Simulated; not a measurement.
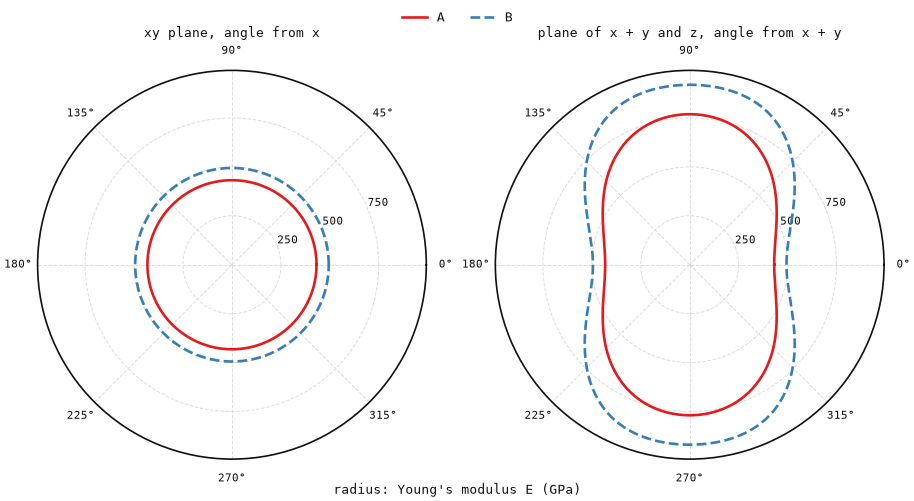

The figure compares two calculations of the directional Young's modulus. The first is for TaN, space group P6_3/mmc (No. 194).

Cell as given: a = 2.898 Å, b = 2.898 Å, c = 5.875 Å, α = 90.00°, β = 90.00°, γ = 120.00°; 4 atoms.

Method: elastic stress-strain coefficients at zero temperature from small strains of the given cell, Voigt order xx yy zz yz xz xy, Cartesian axes of the cell vectors; plane waves with PAW datasets, Γ-centred k mesh. Level: PBE, no spin polarisation.

```json
{"setting": "wave cutoff", "value": "420 eV"}
{"setting": "k mesh", "value": "18×18×8"}
{"setting": "occupations", "value": "Fermi–Dirac"}
{"setting": "smearing width", "value": "0.15 eV"}
{"setting": "ions", "value": "relaxed"}
{"setting": "strain amplitude", "value": "0.005"}
```

In the second, the cell is compressed by 6.6 % in volume, to 9.98 Å³/atom, with its shape relaxed.

> Which of A and B is the second calculation, and what did the change do?

B. The bulk modulus rises from 356.1 to 470.7 GPa (+32 %), the shear modulus rises from 222.5 to 263.6 GPa (+18 %), the least Young's modulus over all directions rises from 431.7 to 494.3 GPa (+15 %) and the largest rises from 769.0 to 919.2 GPa (+20 %). The shift of the bulk modulus amounts to a pressure derivative K′ = −d ln K/d ln V of 4.08.

For both, limits of the calculation: metal sensitive to the k mesh.

Of two timed runs behind this (PBE elastic-constant; inputs of 4 atoms), the shorter needed 6.6 min of wall time and the longer 8.6 min, on one thread of Intel Xeon Platinum 8259CL (Skylake/Cascade Lake). Launch command: `dft run input.yaml --threads 1 --pin off --max-ram 3072MiB --backend cpu --events-out ev --progress --plain --runs-dir out`. The hosts were shared, so the times are rough. The program was a development build.
